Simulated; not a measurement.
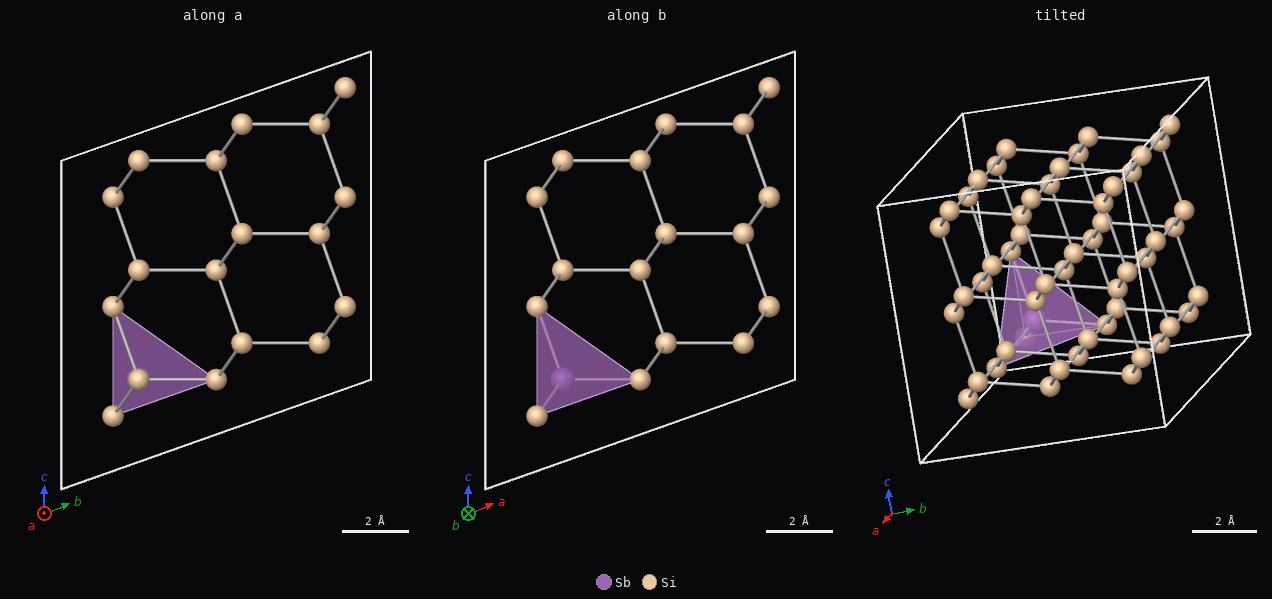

Polyhedral representation of a periodic structure, projected along the a axis, along the b axis and slightly off an axis. The lines enclose the simulation cell; boundary atoms appear with their images.

The composition is Si$_{53}$Sb.

### Give the coordination environment of Sb.

Each Sb has four Si in a tetrahedral arrangement at about 2.4 Å.

### Describe the connectivity.

The bonds build a three-dimensional framework.

### Which coordination polyhedra are shown, and how do they join?

The polyhedra are SbSi4 tetrahedra; they share no atoms with one another.

The initial geometry was a structure as deposited in the Crystallography Open Database, repeated into a supercell with a point defect put in. Earlier steps of the study may have refined or changed the cell and positions. It went into a calculation with the program.

At this level of theory the cell isn't at rest (compressed, at 4 GPa and force components up to 1.8 eV/Å), so its distances can differ from those at equilibrium, the more so the softer the solid.

The run behind this (54 atoms in its input) took 73 s (wall time) on one thread of Arm Neoverse V1, with a peak memory of 1.6 GiB. Launch command: `dft run input.yaml --threads 1 --pin off --max-ram 3072MiB --backend cpu --events-out ev --progress --plain --runs-dir out`. The host was shared with other jobs. The program was a development build.
